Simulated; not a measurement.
Read the following structure.

```
CELL_PARAMETERS angstrom
4.55966 0.00000 0.00000
0.00000 4.55966 0.00000
0.00000 0.00000 4.55966
ATOMIC_POSITIONS crystal
Zr 0.50000 0.00000 0.00000
N 0.00000 0.00000 0.00000
Zr 0.50000 0.50000 0.50000
N 0.00000 0.50000 0.50000
Zr 0.00000 0.00000 0.50000
N 0.50000 0.00000 0.50000
Zr 0.00000 0.50000 0.00000
N 0.50000 0.50000 0.00000
```

Q: What crystal do these data define?

A: The structure is one of ZrN. The lattice is face-centred cubic and the space group Fm-3m (No. 225). The structure is of the kind named rock salt (NaCl type). The cell comprises 4 formula units: 4 Zr, 4 N. Zr is linked to six N in an octahedral arrangement at 2.28 Å. N is coordinated by six Zr in an octahedral arrangement at 2.28 Å. Some metal-metal contacts may not be counted. The bonds build a three-dimensional framework.

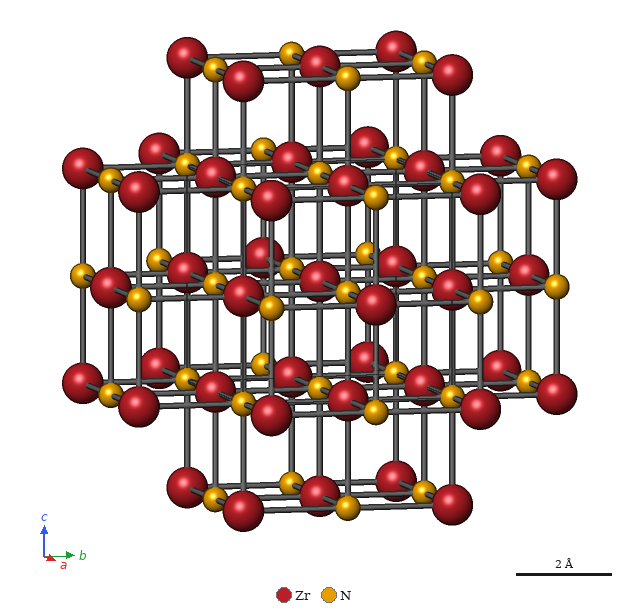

View slightly off an axis, drawn as a ball-and-stick model. The wireframe shows the conventional unit cell. Periodic images bonded to atoms of the box are shown as well.

Starting structure: a structure based on an entry of the Crystallography Open Database. Cell shown after relaxation with the program, DFT PBE+D3(BJ), scalar-relativistic, plane waves, PAW.

The PBE+D3(BJ) cell relaxation behind this (2 atoms in its input) needed 4.4 s on 2 threads of Intel Xeon Platinum 8488C (Sapphire Rapids), with a peak memory of 0.41 GiB. Launch command: `dft run input.yaml --threads 2 --pin off --max-ram 5120MiB --backend cpu --events-out ev --progress --plain --runs-dir out`. The host was shared with other jobs. The program was a development build.
